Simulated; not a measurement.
# Ti16H2O: geometry relaxation (part 1 of 3)

- system: Ti16H2O (slab, 19 atoms in the cell)
- method: DFT PBE+D3(BJ), scalar-relativistic, plane waves, PAW, no spin polarisation

The structure derives from an entry of the Crystallography Open Database. The input holds or restrains some coordinates. It belongs to a series of runs on one base structure; here: 1 H2O a cell, flat, over a bridge Ti-Ti site. Figures and captions count atoms from 1; the log counts them from 0 in places.

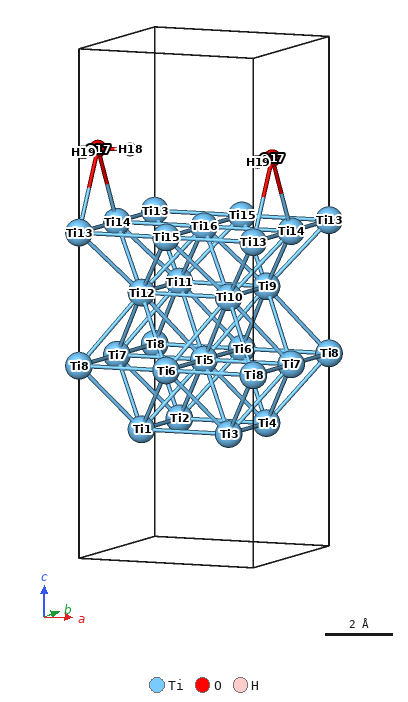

*The input geometry (ball-and-stick view of the cell of the calculation, with the vacuum cut short, seen slightly off an axis; atoms are numbered from 1 in the order of the input). An atom can appear more than once, as a periodic image.*

**Results in brief**

| quantity | value |
| --- | --- |
| outcome | converged under the restraints of the input |
| electrons treated | 200 |
| free energy | −40594.2231 eV |
| work function, top face | 3.07 eV |
| work function, bottom face | 4.11 eV |
| Fermi energy | 2.699 eV |
| gap on the k-point mesh | none (metallic) |
| final volume | 784.42 Å³ |
| work function (upper face) | 3.07 eV |
| largest force (length of the vector) at the end, held atoms and coordinates included | 0.544 eV/Å |
| hardware | 4 threads of Arm Neoverse V1, 24 GiB of memory available, shared host |
| wall time | 7.1 min (CPU time 28 min) |
| peak memory | 2.3 GiB |

**Notes**

The program warns: the exchange-correlation potential is rough where the density is thin.

**Input**
```yaml
crystal:
  lattice:
    - [5.7102790045, 0.0, 0.0]
    - [0.0, 5.7102790045, 0.0]
    - [0.0, 0.0, 24.0566655098]
  atoms:
    - { symbol: Ti, position: [0.25, 0.25, 0.3325481662] }
    - { symbol: Ti, position: [0.25, 0.75, 0.3325481662] }
    - { symbol: Ti, position: [0.75, 0.25, 0.3325481662] }
    - { symbol: Ti, position: [0.75, 0.75, 0.3325481662] }
    - { symbol: Ti, position: [0.5, 0.5, 0.4164703749] }
    - { symbol: Ti, position: [0.5, 0.0, 0.4164703749] }
    - { symbol: Ti, position: [0.0, 0.5, 0.4164703749] }
    - { symbol: Ti, position: [0.0, 0.0, 0.4164703749] }
    - { symbol: Ti, position: [0.75, 0.75, 0.5047259074] }
    - { symbol: Ti, position: [0.75, 0.25, 0.5047259074] }
    - { symbol: Ti, position: [0.25, 0.75, 0.5047259074] }
    - { symbol: Ti, position: [0.25, 0.25, 0.5047259074] }
    - { symbol: Ti, position: [0.0, 0.0, 0.5840970555] }
    - { symbol: Ti, position: [0.0, 0.5, 0.5840970555] }
    - { symbol: Ti, position: [0.5, 0.0, 0.5840970555] }
    - { symbol: Ti, position: [0.5, 0.5, 0.5840970555] }
    - { symbol: O, position: [0.0, 0.25, 0.6830301349] }
    - { symbol: H, position: [0.1699475333, 0.2844704723, 0.6830301349] }
    - { symbol: H, position: [-0.0092024303, 0.0768194155, 0.6830301349] }
basis:
  ecutwfc: 420
kpoints:
  mp_grid: { grid: [4, 4, 1] }
hamiltonian:
  xc: pbe
  dispersion: d3bj
scf:
  occupations: { method: gaussian, width: 0.1 }
output:
  forces: true
  eigenvalues: true
  write_density: true
  write_potential: true
  elf: true
  volumetric_format: npy
relax:
  adjacent_minimum: "off"
  f_tol: 0.04
  max_steps: 100
  constraints: [{ sites: [0, 1, 2, 3, 4, 5, 6, 7] }]
efield:
  axis: 3
  dipole_correction: true
  ramp_width: 0.04
```

Run as:
```bash
dft run input.yaml --threads 4 --pin off --max-ram 10240MiB --backend cpu --events-out ev --progress --plain --runs-dir out
```

**Output**
```
Engine: dft, aarch64-unknown-linux-gnu
Pseudopotentials: kind: paw
Pseudopotential: Ti, paw, valence charge 12, recommended cutoff 420 eV (normal), Ti.paw
Pseudopotential: O, paw, valence charge 6, recommended cutoff 420 eV (normal), O.paw
Pseudopotential: H, paw, valence charge 1, recommended cutoff 420 eV (normal), H.paw
Functional definition: PBE
  parameter kappa = 0.804
  parameter beta = 0.06672455060314922
  exchange = pbe_x(kappa = kappa, mu = beta*pi^2/3)
  correlation = pbe_c(beta = beta)
Crystal: 19 atoms, lattice volume = 784.423 Å³
Basis set: ecut = 420 eV, 15437 PW (Γ), exchange–correlation on 80×80×324 points (8 copies of the dense FFT grid, shifted against one another)
Bands: 120, of which v1, the nominal top of the filled ones, is band 100 counted from 1 (99 counted from 0)
Symmetry: 1 space group operations
Space group: P1 (ITA 1), of the structure as read, at distance tolerance 9.2e-5 Å
k-points: 10 of 16 (time reversal used)
Non-local potential: Ti, projectors of the file, l = 0: 3, l = 1: 2, l = 2: 3, l = 3: 1
Non-local potential: O, projectors of the file, l = 0: 2, l = 1: 2, l = 2: 1
Non-local potential: H, projectors of the file, l = 0: 2, l = 1: 1
PAW form: soft (Blöchl's): semilocal exchange-correlation on the pseudo side does not see the compensation charge
PAW one-centre angular grid: Ti, 590 points (default); XC on 64 Gauss nodes
PAW one-centre angular grid: O, 110 points (default); XC on 64 Gauss nodes
PAW one-centre angular grid: H, 110 points (default); XC on 64 Gauss nodes
Initial density: superposition of atomic densities (neutral atoms: chi_scale 0, normalization atom), corrected by the library's trained network
Initial wavefunctions: pseudopotential atomic-orbital guess
Functional: x = pbe(κ = 0.804, μ = 0.2195149727645171), c = pbe(β = 0.06672455060314922)
SCF iter   1: F=—  HF=-40593.976849 eV  |F-HF|=—  |Δ(HF+E_count)|=         —  Δρ=6.56e-3  dr2=6.09e0  ethr=1.77e-3  p=0.112 e·Å  D=2.58e-2 V/Å  ΔV_dip=-0.62 eV  dr2_dipole=2.69e0  V_vac-E_F(+/−)=3.21/3.83 eV  ⟨swp⟩=9.2  Hψ=5703  notcnv=0
efield: sawtooth ramp at fractional position 0.9878 (placed from the atoms, in the widest stretch of the axis that holds none; the zero of the levels goes with the place), width 0.0400; the density the first Hamiltonian is built on has a dipole p = 0.112 e·Å; the dipole correction subtracts the counter field D = 2.58e-2 V/Å, which shifts the + side's vacuum level by -0.62 eV against the − side's; the planar-averaged density in the ramp window peaks in size at 9.5e-5 e/Å³
preconditioner: auto → LDOS  [metal: Δε(μ)=0.005 eV  Ē_g=2.739 eV  σ=0.100 eV  W_gap=0.03  n_scr=120 (ndim 8)  ℏωp=11.1 eV  f_vac=0.552  D(μ)=39.93/eV (n_scr^D=354)  β→1.0]
SCF iter   2: F=—  HF=-40593.825760 eV  |F-HF|=—  |Δ(HF+E_count)|=   1.51e-1  Δρ=2.85e-3  dr2=4.47e-1  ethr=1.77e-3  p=0.022 e·Å  D=4.98e-3 V/Å  ΔV_dip=-0.12 eV  dr2_dipole=1.75e-1  V_vac-E_F(+/−)=3.88/4.00 eV  ⟨swp⟩=2.0  Hψ=1487  notcnv=0  defer=20
SCF iter   3: F=—  HF=-40593.838487 eV  |F-HF|=—  |Δ(HF+E_count)|=   1.27e-2  Δρ=8.42e-4  dr2=3.50e-2  ethr=2.23e-4  p=0.032 e·Å  D=7.32e-3 V/Å  ΔV_dip=-0.18 eV  dr2_dipole=6.40e-3  V_vac-E_F(+/−)=3.86/4.03 eV  ⟨swp⟩=2.0  Hψ=1382  notcnv=0  defer=28
SCF iter   4: F=—  HF=-40593.836391 eV  |F-HF|=—  |Δ(HF+E_count)|=   2.10e-3  Δρ=4.98e-4  dr2=4.39e-3  ethr=1.75e-5  p=0.023 e·Å  D=5.29e-3 V/Å  ΔV_dip=-0.13 eV  dr2_dipole=6.10e-4  V_vac-E_F(+/−)=3.95/4.07 eV  ⟨swp⟩=2.6  Hψ=1603  notcnv=0  defer=20
SCF iter   5: F=—  HF=-40593.837245 eV  |F-HF|=—  |Δ(HF+E_count)|=   8.55e-4  Δρ=2.33e-4  dr2=1.38e-3  ethr=2.20e-6  p=0.022 e·Å  D=5.00e-3 V/Å  ΔV_dip=-0.12 eV  dr2_dipole=1.33e-4  V_vac-E_F(+/−)=3.97/4.09 eV  ⟨swp⟩=2.2  Hψ=1531  notcnv=0  defer=20
SCF iter   6: F=—  HF=-40593.837388 eV  |F-HF|=—  |Δ(HF+E_count)|=   1.42e-4  Δρ=8.05e-5  dr2=1.30e-4  ethr=6.90e-7  p=0.021 e·Å  D=4.88e-3 V/Å  ΔV_dip=-0.12 eV  dr2_dipole=1.07e-6  V_vac-E_F(+/−)=3.98/4.10 eV  ⟨swp⟩=2.0  Hψ=1394  notcnv=0  defer=20
SCF iter   7: F=-40593.837403 eV  HF=-40593.837434 eV  |F-HF|=3.13e-5  |Δ(HF+E_count)|=   4.68e-5  Δρ=3.98e-5  dr2=3.66e-5  ethr=2.00e-8  p=0.021 e·Å  D=4.77e-3 V/Å  ΔV_dip=-0.11 eV  dr2_dipole=9.72e-6  V_vac-E_F(+/−)=3.99/4.10 eV  ⟨swp⟩=23.6  Hψ=11712  notcnv=0
SCF 1 converged in 7 iterations: F = -40593.837403 eV  dr2 = 3.66e-5
  greatest PAW one-centre occupation: 0.999 electrons in one spin orbital (limit 2), on the Ti atom at site 11 (counted from 0), in its partial waves of l = 0
relax step   1: F+E_penalty+E_count = -40593.83740313 eV  Δ(F+E_penalty+E_count) = +0.000e0 eV  max|allowed force component| = 5.583e-1 eV/Å  Δτ_max = 0.0000 Å  (7 SCF iters, dr2 threshold 4.00e-5 eV, accepted)
Initial density: handed on by an earlier stage of this run
Initial wavefunctions: those handed on with the density
iter 1 solved again at ethr=7.38e-4 eV; its pass at ethr=3.10e-3 eV (dr2=1.48e0 eV) is discarded
SCF iter   1: F=—  HF=-40593.945851 eV  |F-HF|=—  |Δ(HF+E_count)|=         —  Δρ=8.06e-3  dr2=1.44e0  ethr=7.38e-4  p=0.021 e·Å  D=4.77e-3 V/Å  ΔV_dip=-0.11 eV  dr2_dipole=5.71e-1  V_vac-E_F(+/−)=3.98/4.10 eV  ⟨swp⟩=1.3  Hψ=4085  notcnv=0  defer=20
efield: sawtooth ramp at fractional position 0.9878 (handed on by an earlier solve), width 0.0400; the density the first Hamiltonian is built on has a dipole p = 0.021 e·Å; the dipole correction subtracts the counter field D = 4.77e-3 V/Å, which shifts the + side's vacuum level by -0.11 eV against the − side's; the planar-averaged density in the ramp window peaks in size at 7.0e-6 e/Å³
preconditioner: auto → LDOS  [metal: Δε(μ)=0.005 eV  Ē_g=2.693 eV  σ=0.100 eV  W_gap=0.03  n_scr=120 (ndim 8)  ℏωp=11.1 eV  f_vac=0.549  D(μ)=39.54/eV (n_scr^D=346)  β→1.0]
SCF iter   2: F=—  HF=-40593.860934 eV  |F-HF|=—  |Δ(HF+E_count)|=   8.49e-2  Δρ=2.73e-3  dr2=7.18e-2  ethr=7.22e-4  p=0.097 e·Å  D=2.25e-2 V/Å  ΔV_dip=-0.54 eV  dr2_dipole=3.22e-3  V_vac-E_F(+/−)=3.57/4.11 eV  ⟨swp⟩=2.2  Hψ=1680  notcnv=0  defer=20
SCF iter   3: F=—  HF=-40593.853591 eV  |F-HF|=—  |Δ(HF+E_count)|=   7.34e-3  Δρ=1.07e-3  dr2=2.48e-2  ethr=3.59e-5  p=0.096 e·Å  D=2.23e-2 V/Å  ΔV_dip=-0.54 eV  dr2_dipole=1.83e-3  V_vac-E_F(+/−)=3.58/4.11 eV  ⟨swp⟩=3.0  Hψ=2347  notcnv=0  defer=23
SCF iter   4: F=—  HF=-40593.851898 eV  |F-HF|=—  |Δ(HF+E_count)|=   1.69e-3  Δρ=3.34e-4  dr2=5.66e-3  ethr=1.24e-5  p=0.101 e·Å  D=2.32e-2 V/Å  ΔV_dip=-0.56 eV  dr2_dipole=1.41e-3  V_vac-E_F(+/−)=3.55/4.11 eV  ⟨swp⟩=2.0  Hψ=1571  notcnv=0  defer=23
SCF iter   5: F=—  HF=-40593.851766 eV  |F-HF|=—  |Δ(HF+E_count)|=   1.32e-4  Δρ=2.58e-4  dr2=1.40e-3  ethr=2.83e-6  p=0.104 e·Å  D=2.39e-2 V/Å  ΔV_dip=-0.58 eV  dr2_dipole=1.90e-4  V_vac-E_F(+/−)=3.53/4.11 eV  ⟨swp⟩=2.0  Hψ=1525  notcnv=0  defer=23
SCF iter   6: F=—  HF=-40593.851675 eV  |F-HF|=—  |Δ(HF+E_count)|=   9.08e-5  Δρ=5.29e-5  dr2=3.64e-5  ethr=7.00e-7  p=0.105 e·Å  D=2.42e-2 V/Å  ΔV_dip=-0.58 eV  dr2_dipole=1.33e-7  V_vac-E_F(+/−)=3.53/4.11 eV  ⟨swp⟩=2.1  Hψ=1814  notcnv=0  defer=23
SCF iter   7: F=-40593.851678 eV  HF=-40593.851679 eV  |F-HF|=1.26e-6  |Δ(HF+E_count)|=   3.79e-6  Δρ=1.67e-5  dr2=5.10e-6  ethr=9.74e-9  p=0.105 e·Å  D=2.42e-2 V/Å  ΔV_dip=-0.58 eV  dr2_dipole=7.13e-7  V_vac-E_F(+/−)=3.53/4.11 eV  ⟨swp⟩=28.3  Hψ=12848  notcnv=0
SCF 2 converged in 7 iterations: F = -40593.851678 eV  dr2 = 5.10e-6
  greatest PAW one-centre occupation: 0.999 electrons in one spin orbital (limit 2), on the Ti atom at site 10 (counted from 0), in its partial waves of l = 0
relax step   2: F+E_penalty+E_count = -40593.85167762 eV  Δ(F+E_penalty+E_count) = -1.427e-2 eV  max|allowed force component| = 2.011e0 eV/Å  Δτ_max = 0.1925 Å  (7 SCF iters, dr2 threshold 1.95e-5 eV, accepted)
[... from here on the SCF iterations and repeated set-up lines of each step are left out, up to the last step ...]
SCF 3 converged in 6 iterations: F = -40594.002652 eV  dr2 = 1.23e-5
relax step   3: F+E_penalty+E_count = -40594.00265228 eV  Δ(F+E_penalty+E_count) = -1.510e-1 eV  max|allowed force component| = 1.098e0 eV/Å  Δτ_max = 0.1938 Å  (6 SCF iters, dr2 threshold 1.00e-4 eV, accepted)
SCF 4 converged in 6 iterations: F = -40594.081337 eV  dr2 = 1.18e-5
relax step   4: F+E_penalty+E_count = -40594.08133730 eV  Δ(F+E_penalty+E_count) = -7.869e-2 eV  max|allowed force component| = 7.045e-1 eV/Å  Δτ_max = 0.1913 Å  (6 SCF iters, dr2 threshold 1.00e-4 eV, accepted)
SCF 5 converged in 6 iterations: F = -40594.153757 eV  dr2 = 2.06e-5
relax step   5: F+E_penalty+E_count = -40594.15375693 eV  Δ(F+E_penalty+E_count) = -7.242e-2 eV  max|allowed force component| = 2.562e-1 eV/Å  Δτ_max = 0.2000 Å  (6 SCF iters, dr2 threshold 1.00e-4 eV, accepted)
SCF 6 converged in 7 iterations: F = -40594.188342 eV  dr2 = 1.74e-6
relax step   6: F+E_penalty+E_count = -40594.18834153 eV  Δ(F+E_penalty+E_count) = -3.458e-2 eV  max|allowed force component| = 2.288e-1 eV/Å  Δτ_max = 0.2000 Å  (7 SCF iters, dr2 threshold 8.69e-6 eV, accepted)
SCF 7 converged in 7 iterations: F = -40594.211648 eV  dr2 = 2.53e-6
relax step   7: F+E_penalty+E_count = -40594.21164799 eV  Δ(F+E_penalty+E_count) = -2.331e-2 eV  max|allowed force component| = 1.558e-1 eV/Å  Δτ_max = 0.2000 Å  (7 SCF iters, dr2 threshold 6.92e-6 eV, accepted)
SCF 8 converged in 6 iterations: F = -40594.220349 eV  dr2 = 8.23e-6
relax step   8: F+E_penalty+E_count = -40594.22034890 eV  Δ(F+E_penalty+E_count) = -8.701e-3 eV  max|allowed force component| = 4.374e-2 eV/Å  Δτ_max = 0.1626 Å  (6 SCF iters, dr2 threshold 1.12e-5 eV, accepted)
SCF 9 converged in 8 iterations: F = -40594.222462 eV  dr2 = 4.61e-8
relax step   9: F+E_penalty+E_count = -40594.22246153 eV  Δ(F+E_penalty+E_count) = -2.113e-3 eV  max|allowed force component| = 1.262e-2 eV/Å  Δτ_max = 0.0780 Å  (8 SCF iters, accepted)
SCF 10 converged in 8 iterations: F = -40594.222535 eV  dr2 = 6.45e-8
relax step  10: F+E_penalty+E_count = -40594.22253548 eV  Δ(F+E_penalty+E_count) = -7.395e-5 eV  max|allowed force component| = 1.805e-1 eV/Å  Δτ_max = 0.0979 Å  (8 SCF iters, accepted)
SCF 11 converged in 5 iterations: F = -40594.223072 eV  dr2 = 1.25e-6
relax step  11: F+E_penalty+E_count = -40594.22307205 eV  Δ(F+E_penalty+E_count) = -5.366e-4 eV  max|allowed force component| = 3.766e-2 eV/Å  Δτ_max = 0.0258 Å  (5 SCF iters, dr2 threshold 2.71e-6 eV, accepted)
iter 1 solved again at ethr=6.25e-10 eV; its pass at ethr=3.10e-3 eV (dr2=1.25e-6 eV) is discarded
SCF iter   1: F=—  HF=-40594.223586 eV  |F-HF|=—  |Δ(HF+E_count)|=         —  Δρ=7.99e-6  dr2=1.25e-6  ethr=6.25e-10  p=0.189 e·Å  D=4.35e-2 V/Å  ΔV_dip=-1.05 eV  dr2_dipole=1.11e-7  V_vac-E_F(+/−)=3.07/4.11 eV  ⟨swp⟩=1.0  Hψ=2840  notcnv=0
efield: sawtooth ramp at fractional position 0.9878 (handed on by an earlier solve), width 0.0400; the density the first Hamiltonian is built on has a dipole p = 0.189 e·Å; the dipole correction subtracts the counter field D = 4.35e-2 V/Å, which shifts the + side's vacuum level by -1.05 eV against the − side's; the planar-averaged density in the ramp window peaks in size at 5.9e-6 e/Å³
preconditioner: auto → LDOS  [metal: Δε(μ)=0.014 eV  Ē_g=2.838 eV  σ=0.100 eV  W_gap=0.08  n_scr=120 (ndim 8)  ℏωp=11.1 eV  f_vac=0.549  D(μ)=40.66/eV (n_scr^D=362)  β→1.0]
SCF iter   2: F=—  HF=-40594.223073 eV  |F-HF|=—  |Δ(HF+E_count)|=   5.14e-4  Δρ=5.66e-6  dr2=5.44e-7  ethr=6.24e-10  p=0.189 e·Å  D=4.35e-2 V/Å  ΔV_dip=-1.05 eV  dr2_dipole=4.16e-8  V_vac-E_F(+/−)=3.07/4.11 eV  ⟨swp⟩=2.1  Hψ=2017  notcnv=0
SCF iter   3: F=—  HF=-40594.223073 eV  |F-HF|=—  |Δ(HF+E_count)|=   6.67e-8  Δρ=3.08e-6  dr2=2.14e-7  ethr=2.72e-10  p=0.189 e·Å  D=4.35e-2 V/Å  ΔV_dip=-1.05 eV  dr2_dipole=1.15e-8  V_vac-E_F(+/−)=3.07/4.11 eV  ⟨swp⟩=2.0  Hψ=1959  notcnv=0
SCF iter   4: F=-40594.223073 eV  HF=-40594.223073 eV  |F-HF|=2.93e-8  |Δ(HF+E_count)|=   3.58e-8  Δρ=1.71e-6  dr2=5.22e-8  ethr=5.00e-11  p=0.189 e·Å  D=4.35e-2 V/Å  ΔV_dip=-1.05 eV  dr2_dipole=2.07e-9  V_vac-E_F(+/−)=3.07/4.11 eV  ⟨swp⟩=12.4  Hψ=7679  notcnv=0
SCF 12 converged in 4 iterations: F = -40594.223073 eV  dr2 = 5.22e-8
relax step  12: F+E_penalty+E_count = -40594.22307297 eV  Δ(F+E_penalty+E_count) = -9.201e-7 eV  max|allowed force component| = 3.784e-2 eV/Å  Δτ_max = 0.0000 Å  (4 SCF iters, accepted)
```
